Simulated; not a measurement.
LiPt: several calculations on one system

## 1. Relaxation

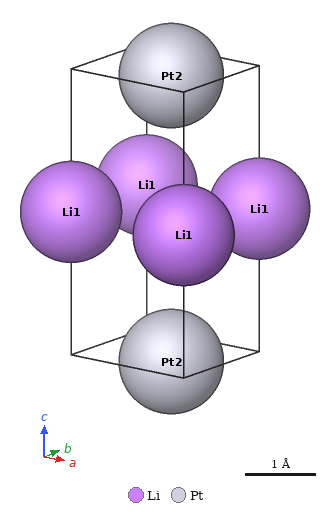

Crystalline LiPt (set up in P-6m2), before the relaxation. Style: spheres-only. Shown: the cell of the calculation, slightly off an axis.

Case: volume × 0.97, shape and atoms relaxed.

Computed with DFT r2SCAN, scalar-relativistic, plane waves, PAW.

Input
```yaml
crystal:
  lattice:
    - [2.7118140762, 0.0, 0.0]
    - [-1.3559070381, 2.3484998804, 0.0]
    - [0.0, 0.0, 4.1451180369]
  atoms:
    - { symbol: Li, position: [0.0, 0.0, 0.5] }
    - { symbol: Pt, position: [0.6666666667, 0.3333333333, 0.0] }
basis:
  ecutwfc: 500
kpoints:
  mp_grid: { grid: [18, 18, 10] }
hamiltonian:
  xc: r2scan
scf:
  occupations: { method: gaussian, width: 0.1 }
output:
  forces: true
  stress: true
  eigenvalues: true
relax:
  adjacent_minimum: "off"
  f_tol: 0.01
  max_steps: 30
  cell: { stress_tol: 0.1, fix: [volume] }
```

Command:
```bash
dft run input.yaml --threads 1 --pin off --max-ram 2560MiB --backend cpu --events-out ev --progress --plain --runs-dir out
```

Question: Where does the relaxation end?

Answer: Over 2 accepted moves (3 points after the start) the energy falls by 1.4 meV per cell of the calculation. All forces vanish by symmetry, so only the cell relaxes. Pressure: 4.39 GPa at the start and 3.81 GPa at the end. The SCF was repeated once at an unchanged geometry on a basis and grid sized afresh for the cell, which shifted the energy by less than 0.05 meV per cell of the calculation at most. The atoms keep their places relative to the cell (all moves are under 0.005 Å). The drawn cell changes at constant volume: a = b 2.712 → 2.722 Å (+0.4 %), c 4.145 → 4.113 Å (−0.8 %). Among the contacts that change: Pt2–Pt2 2.712 → 2.722 Å, Li1–Li1 2.712 → 2.722 Å, Li1–Pt2 2.597 → 2.588 Å. The space group stays P-6m2 (No. 187). Cost: 2.3 min on 1 thread of Arm Neoverse N1, on a shared host, peak memory 0.48 GiB.

## 2. Relaxation

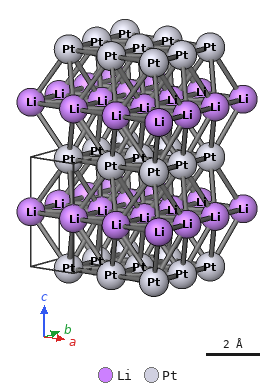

This is the input geometry for a relaxation of crystalline LiPt (set up in P-6m2). Style: ball-and-stick. Shown: the cell of the calculation, repeated 3 × 3 × 2 with one cell outlined, slightly off an axis.

Theory: DFT r2SCAN, scalar-relativistic, plane waves, PAW.

The input:
```yaml
crystal:
  lattice:
    - [2.7280011685, 0.0, 0.0]
    - [-1.3640005842, 2.3625183135, 0.0]
    - [0.0, 0.0, 4.226]
  atoms:
    - { symbol: Li, position: [0.0, 0.0, 0.5] }
    - { symbol: Pt, position: [0.6666666667, 0.3333333333, 0.0] }
basis:
  ecutwfc: 500
kpoints:
  mp_grid: { grid: [18, 18, 10] }
hamiltonian:
  xc: r2scan
scf:
  occupations: { method: gaussian, width: 0.1 }
output:
  forces: true
  stress: true
  eigenvalues: true
relax:
  adjacent_minimum: "off"
  f_tol: 0.005
  max_steps: 80
  cell: { stress_tol: 0.05 }
```

Run as
```bash
dft run input.yaml --threads 1 --pin off --max-ram 2560MiB --backend cpu --events-out ev --progress --plain --runs-dir out
```

### Predict the outcome.

After 3 accepted moves (4 points after the start) the energy has fallen by 0.9 meV per atom. All forces vanish by symmetry, so only the cell relaxes. Pressure: 0.53 GPa at the start and 0.00 GPa at the end. The SCF was repeated once at an unchanged geometry on a basis and grid sized afresh for the cell, which shifted the energy by less than 0.05 meV per atom at most. The atoms keep their places relative to the cell (all moves are under 0.005 Å). The drawn cell changes as follows: a = b 2.728 → 2.739 Å (+0.4 %), c 4.226 → 4.187 Å (−0.9 %); the volume changes by −0.1 %. Among the contacts that change: Pt2–Pt2 2.728 → 2.739 Å, Li1–Li1 2.728 → 2.739 Å, Li1–Pt2 2.635 → 2.624 Å. The space group stays P-6m2 (No. 187). Cost: 3.1 min on 1 thread of Arm Neoverse N1, on a shared host, peak memory 0.48 GiB.

After the run, drawn alike:

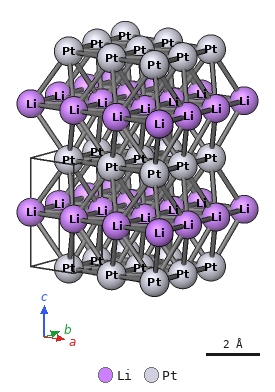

## 3. A change

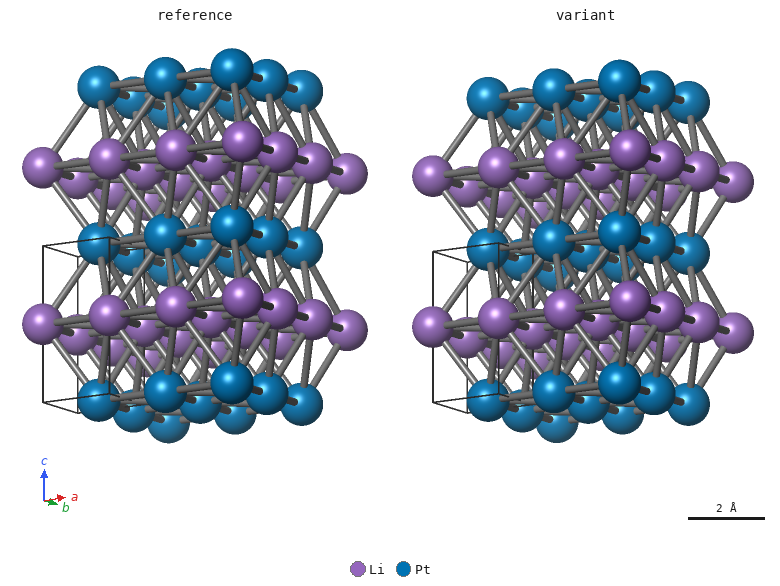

Left: a crystal of LiPt (set up in P-6m2). Right: the same structure after one change, at the same scale. The picture is a ball-and-stick view of the cell of the calculation, repeated 3 × 3 × 2 with one cell outlined, seen from a free direction.

Computed with DFT r2SCAN, scalar-relativistic, plane waves, PAW. Set-up: plane-wave cutoff 500 eV; k-point mesh 18 × 18 × 10; occupations gaussian; smearing width 0.1 eV; no spin polarisation.

What was changed?

Answer. The volume is changed by −6.0 %. The cell's shape and the atoms are relaxed at that volume.

And its effect?

Answer. Cell: a = b 2.739 → 2.705 Å (−1.3 %), c 4.187 → 4.038 Å (−3.6 %). Volume −6.0 %. No atom moves by more than 0.005 Å relative to the cell. Among the bonded contacts that change: Li–Pt 2.624 → 2.552 Å, Li–Li 2.739 → 2.705 Å, Pt–Pt 2.739 → 2.705 Å. The space group stays P-6m2 (No. 187). Energy change: +19.9 meV per atom. Pressure: 0.0 GPa before, 8.3 GPa after.
